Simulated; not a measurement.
## Energy of HgTe along an even scaling of the cell

System: HgTe (P3₁21, 6 atoms in the cell).
Method: Kohn-Sham DFT of a periodic cell, PBEsol, all-electron LAPW, scalar-relativistic, no spin polarisation.

The 7 runs differ only in the geometry, by an even scaling of the cell at fixed fractional positions. The structure derives from a Materials Project entry.

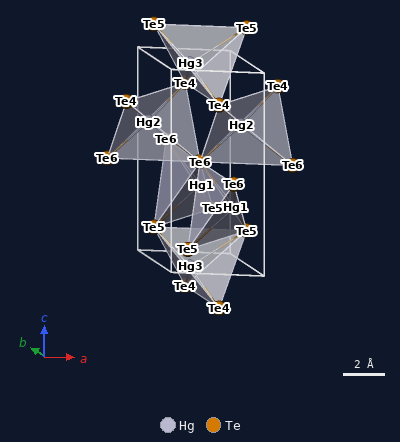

Figure 1. The structure of run 4 (polyhedral view of the cell of the calculation, seen slightly off an axis; polyhedra are completed across the faces of the cell; atoms are numbered from 1 in the order of the input). An atom can appear more than once, as a periodic image.

## Input of run 4
```yaml
crystal:
  lattice:
    - [4.6554375016, 0.0, 0.0]
    - [-2.3277187508, 4.0317271421, 0.0]
    - [0.0, 0.0, 10.42318864]
  atoms:
    - { symbol: Hg, position: [0.68385847, 0.0, 0.3333333333] }
    - { symbol: Hg, position: [0.0, 0.68385847, 0.6666666667] }
    - { symbol: Hg, position: [0.31614153, 0.31614153, 0.0] }
    - { symbol: Te, position: [0.51442905, 0.0, 0.8333333333] }
    - { symbol: Te, position: [0.0, 0.51442905, 0.1666666667] }
    - { symbol: Te, position: [0.48557095, 0.48557095, 0.5] }
kpoints:
  mp_grid: { grid: [7, 7, 3] }
scf:
  occupations: { method: fermi_dirac, width: 0.05 }
hamiltonian:
  xc: pbesol
  pseudopotentials: { kind: all_electron, lapw: { basis_error: 0.001 } }
output:
  forces: true
  stress: true
  eigenvalues: true
```

Command:
```bash
dft run input.yaml --threads 4 --pin off --max-ram 12288MiB --backend cpu --events-out ev --progress --plain --runs-dir out
```

Run 2 differs from it as follows:
```diff
-    - [4.6554375016, 0.0, 0.0]
-    - [-2.3277187508, 4.0317271421, 0.0]
-    - [0.0, 0.0, 10.42318864]
+    - [4.5925184711, 0.0, 0.0]
+    - [-2.2962592355, 3.9772376633, 0.0]
+    - [0.0, 0.0, 10.2823174708]
```

## Results, with one run withheld

```tsv
run	volume per atom (Å³)	free energy per atom, from the lowest run given (meV)	pressure (GPa)	gap on the mesh (eV)
1	30.650	0.34	1.07	0.74
2	31.302	?	?	?
3	31.954	0.00	−0.90	0.67
4	32.606	5.33	−1.70	0.64
5	33.258	13.74	−2.41	0.61
6	33.911	24.84	−3.03	0.58
7	34.563	38.31	−3.57	0.55
```

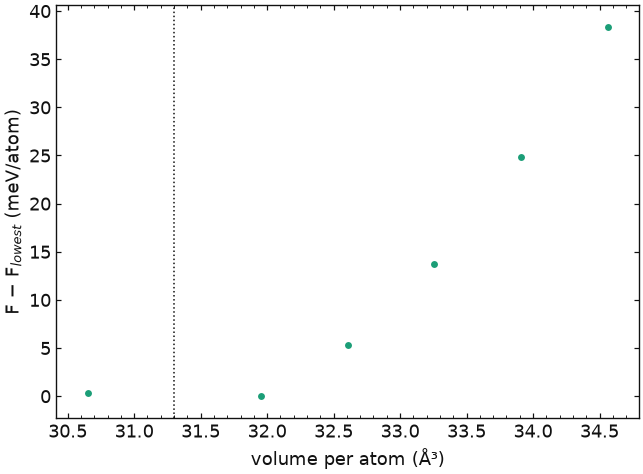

Figure 2. Free energy per atom of the runs given; the dotted line marks run 2.

Fit the runs given and predict run 2.

A cubic polynomial in V^(−2/3) (the Birch–Murnaghan form), fitted to the 6 runs given, misses them by at most 0.01 meV per atom. With x = V^(−2/3) − 0.09763 Å⁻², it reads F = 7.3032 − 5981.2 x + 9.6051e+05 x² + 6.3391e+06 x³ (meV per atom). At run 2 it gives −1.82 meV per atom, and the run itself gives −1.83. The slope of the fit gives a pressure −dF/dV of 0.02 GPa there, and the run prints 0.02 GPa. The fit has its minimum at 31.316 Å³ per atom, where V d²F/dV² gives 46.9 GPa. Cell shape and fractional positions are held, so this is the stiffness under even scaling; the relaxed bulk modulus wasn't computed. The gap on the mesh goes, without turning, from 0.74 eV in run 1 to 0.55 eV in run 7; run 2 has 0.71 eV. These are gaps of this functional on this mesh, which can miss the band edges; they aren't the measured gap.

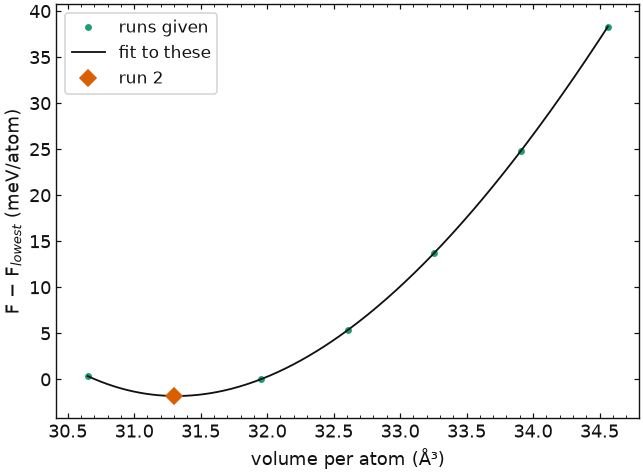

Figure 3. The fit and the withheld run.

## Output, shortened to warnings, some set-up lines, iterations and results (run 2)
```
Basis set: ecut = 286.886011033999 eV, 2045 PW (Γ), exchange–correlation at level 2
Symmetry: 6 space group operations
k-points: 20 of 147 (time reversal used)
Initial density: superposition of atomic densities (chi_scale 0.1, normalization cell, long waves kept (reshape's long-wave potential 0.00 eV rms))
[...]
SCF iter   1: F=—  HF=-2155472.475101 eV  |F-HF|=—  |Δ(HF+E_count)|=         —  Δρ=2.04e-2  dr2=1.59e0  ethr=7.78e-4  ⟨swp⟩=2.0  Hψ=15110  notcnv=0
SCF iter   2: F=—  HF=-2155471.775726 eV  |F-HF|=—  |Δ(HF+E_count)|=   6.99e-1  Δρ=8.59e-3  dr2=2.18e-1  ethr=7.78e-4  ⟨swp⟩=2.3  Hψ=7469  notcnv=0
SCF iter   3: F=—  HF=-2155471.722449 eV  |F-HF|=—  |Δ(HF+E_count)|=   5.33e-2  Δρ=5.80e-3  dr2=1.09e-1  ethr=1.07e-4  ⟨swp⟩=2.0  Hψ=7041  notcnv=0
SCF iter   4: F=—  HF=-2155471.698786 eV  |F-HF|=—  |Δ(HF+E_count)|=         —  Δρ=1.48e-3  dr2=4.82e-3  ethr=2.37e-6  ⟨swp⟩=2.0  Hψ=12408  notcnv=0
SCF iter   5: F=—  HF=-2155471.698076 eV  |F-HF|=—  |Δ(HF+E_count)|=   7.10e-4  Δρ=3.96e-4  dr2=3.33e-4  ethr=2.36e-6  ⟨swp⟩=2.0  Hψ=7027  notcnv=0
SCF iter   6: F=—  HF=-2155471.698174 eV  |F-HF|=—  |Δ(HF+E_count)|=   9.80e-5  Δρ=1.25e-4  dr2=5.09e-5  ethr=1.63e-7  ⟨swp⟩=2.6  Hψ=7079  notcnv=0
SCF iter   7: F=—  HF=-2155471.698191 eV  |F-HF|=—  |Δ(HF+E_count)|=   1.69e-5  Δρ=4.18e-5  dr2=7.00e-6  ethr=2.50e-8  ⟨swp⟩=2.5  Hψ=7046  notcnv=0
SCF iter   8: F=—  HF=-2155471.698185 eV  |F-HF|=—  |Δ(HF+E_count)|=   6.44e-6  Δρ=1.39e-5  dr2=6.10e-7  ethr=3.43e-9  ⟨swp⟩=2.1  Hψ=7035  notcnv=0
SCF iter   9: F=-2155471.698185 eV  HF=-2155471.698185 eV  |F-HF|=2.79e-9  |Δ(HF+E_count)|=   2.78e-7  Δρ=4.40e-6  dr2=5.45e-8  ethr=2.99e-10  ⟨swp⟩=3.0  Hψ=7191  notcnv=0
SCF 1 converged in 9 iterations: F = -2155471.698185 eV  dr2 = 5.45e-8
SCF converged after 9 iterations
Free energy (F): -2155471.698185 eV
Harris-Foulkes:  -2155471.698185 eV  (|F-HF|=2.79e-9)
Internal energy: -2155471.698160 eV  (E = F + TS)
E sigma→0 (E₀):  -2155471.698173 eV
Entropy (-TS):   -0.000025 eV (-0.004 meV/atom)
Fermi energy:    12.190154 eV
--- Per-component energies (eV) ---
  E_band       = -18000.425182
  E_kinetic    = 2416988.874075
  E_xc         = -44100.740990
  E_electrostatic = -4528359.831245  (all electrons and nuclei)
  E_smearing   = -0.000025  (= −TS)
  E_closure    = 0.000000  (closes the sum)
  E_atoms      = -2155458.877563  (free atoms, spherical and without spin; not in F)
  Σ components = -2155471.698185   (vs F -2155471.698185, Δ=0.00e0)
  Basis errors (estimates in eV, not in F): energy 4.7e-4 per atom: plane waves 4.4e-4 (2.5e-4 summed), levels above the bands 1.0e-86, relativity 3.2e-8, radial functions 3.6e-5, core shells 5.0e-8; eigenvalues (radial functions only) 1.5e-6; not estimated: angular momenta, meshes, grids; target …
--- Forces (eV/Å), atoms counted from 1 ---
  atom   1  Hg    -0.06317162     0.00000000    -0.00000000
  atom   2  Hg     0.03158581    -0.05470823    -0.00000000
  atom   3  Hg     0.03158581     0.05470823     0.00000000
  atom   4  Te     0.26721708    -0.00000000     0.00000000
  atom   5  Te    -0.13360854     0.23141678    -0.00000000
  atom   6  Te    -0.13360854    -0.23141678    -0.00000000
  max |Σ_I F_I| component: 5.55e-17 eV/Å
--- Stress (GPa, compression-positive) ---
        0.017187       0.000000      -0.000000
        0.000000       0.017187      -0.000000
       -0.000000      -0.000000       0.030957
  P = ⅓ Tr σ = 0.0218 GPa (0.218 kbar)
```

Notes: Spin–orbit coupling is left out, which matters for Hg.

Time and hardware: 7 timed runs behind this (PBEsol single point; inputs of 6 atoms) took 31 to 32 s of wall time each (median 31 s), on 4 threads of Intel Xeon 6975P-C (Granite Rapids). The hosts were shared with other jobs. The program was a development build.
